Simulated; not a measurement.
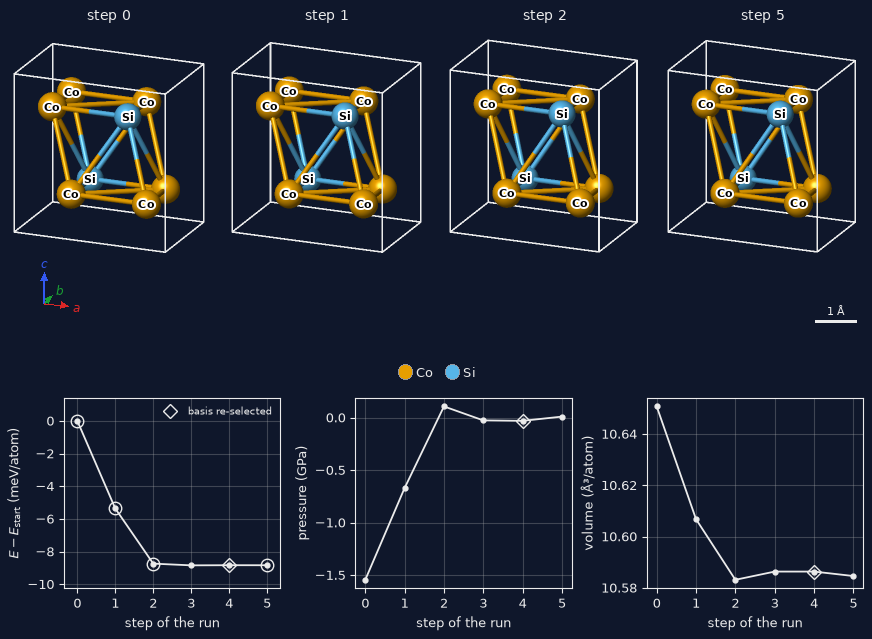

Frames of a relaxation of a crystal of Co$_{3}$Si (set up in P6_3/mmc), marked on the history of the run. The picture is a ball-and-stick view of the cell of the calculation, seen slightly off an axis.

Case: relaxed functional: r2SCAN.

Computed with DFT r2SCAN, scalar-relativistic, plane waves, PAW. Settings: plane-wave cutoff 500 eV; k-point mesh 12 × 12 × 10; occupations gaussian; smearing width 0.1 eV; collinear spin; cell and atoms relaxed; force threshold 0.01 eV/Å; at most 60 steps.

Describe the path.

Answer. The run was cut off at its time limit before the program reported convergence, but its last step already meets the force threshold: the largest component is 0.0024 eV/Å against 0.01 eV/Å. The pressure is within 0.01 GPa of its target. The largest moves relative to the cell, 0.012 Å, are those of Co atoms. Si stays in place. Cell: a = b 4.976 → 4.909 Å (−1.4 %), c 3.973 → 4.058 Å (+2.1 %). Volume −0.6 %. Near-neighbour distances that change, for instance: Co–Co 2.476 → 2.421 Å, Co–Si 2.488 → 2.454 Å, Co–Co 2.456 → 2.486 Å, Co–Si 2.447 → 2.464 Å. The space group stays P6_3/mmc (No. 194). Over 4 accepted moves (5 points after the start) the energy falls by 8.8 meV per atom. The largest force component goes from 0.29 to 0.0024 eV/Å. Pressure: −1.54 GPa at the start and 0.01 GPa at the end. At 1 point the geometry stayed and the basis and grid were re-selected for the new cell (energy shift of less than 0.05 meV per atom at most each time). Energy changes below include the shifts from bases selected anew. From step 0 to 1: volume −0.4 %, energy −5.4 meV per atom. From step 1 to 2: volume −0.2 %, energy −3.4 meV per atom. From step 2 to 5: energy −0.1 meV per atom.

Timing: the r2SCAN cell relaxation behind this (8 atoms in its input) was stopped at its time limit after 15 min of wall time on 2 threads of Intel Xeon at 2.7 GHz, with a peak memory of 1.5 GiB. Command: `dft run input.yaml --threads 2 --pin off --max-ram 5120MiB --backend cpu --events-out ev --progress --plain --runs-dir out`. The host was shared with other jobs. The program was a development build.
